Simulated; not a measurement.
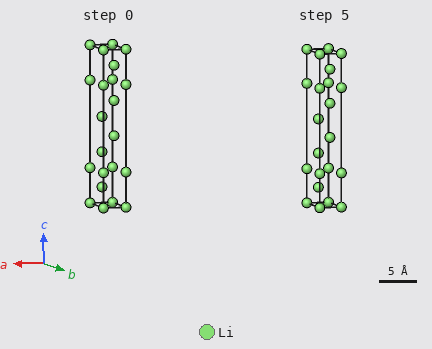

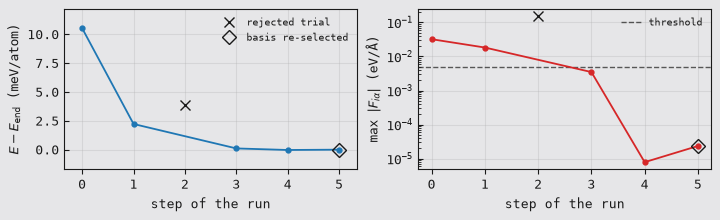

First and last geometry of a relaxation of solid Li (set up in R-3m), with the history of the run. A spheres-only model of the conventional cell (3 times the calculation's cell), seen from a free direction. Lengths and directions refer to the drawn axes.

All numbers below come from DFT PBE+D3(BJ), scalar-relativistic, plane waves, PAW.

Input file:
```yaml
crystal:
  lattice:
    - [1.5393364129, 0.8887362923, 7.45647799]
    - [-1.5393364129, 0.8887362923, 7.45647799]
    - [0.0, -1.7774725847, 7.45647799]
  atoms:
    - { symbol: Li, position: [0.77702792, 0.77702792, 0.77702792] }
    - { symbol: Li, position: [0.22297208, 0.22297208, 0.22297208] }
    - { symbol: Li, position: [0.0, 0.0, 0.0] }
basis:
  ecutwfc: 420
kpoints:
  mp_grid: { grid: [15, 15, 15] }
hamiltonian:
  xc: pbe
  dispersion: d3bj
scf:
  occupations: { method: gaussian, width: 0.1 }
output:
  forces: true
  stress: true
  eigenvalues: true
relax:
  adjacent_minimum: "off"
  f_tol: 0.005
  max_steps: 80
  cell: { stress_tol: 0.05 }
```

Question: Did the run converge, and what did it change?

Answer: It converged. The largest moves relative to the cell, 0.016 Å, are those of Li1 and Li2. Li1 goes along +c. Cell: a = b 3.079 → 2.956 Å (−4.0 %), c 22.369 → 21.745 Å (−2.8 %). Volume −10.4 %. Among the contacts that change: Li1–Li1 3.079 → 2.956 Å, Li1–Li3 3.042 → 2.958 Å. The space group stays R-3m (No. 166). The energy falls by 10.5 meV per atom in 3 accepted moves (5 points after the start). Largest force component: 0.032 eV/Å at the start, under 0.0001 eV/Å at the end. The pressure goes from −1.42 to −0.01 GPa. The line search rejected the trial step at point 2 of the run, counted from 0. At 1 point the geometry stayed and the basis and grid were re-selected for the new cell (energy shift of less than 0.05 meV per atom at most each time). The run took of the order of 110 core-seconds on a shared host.
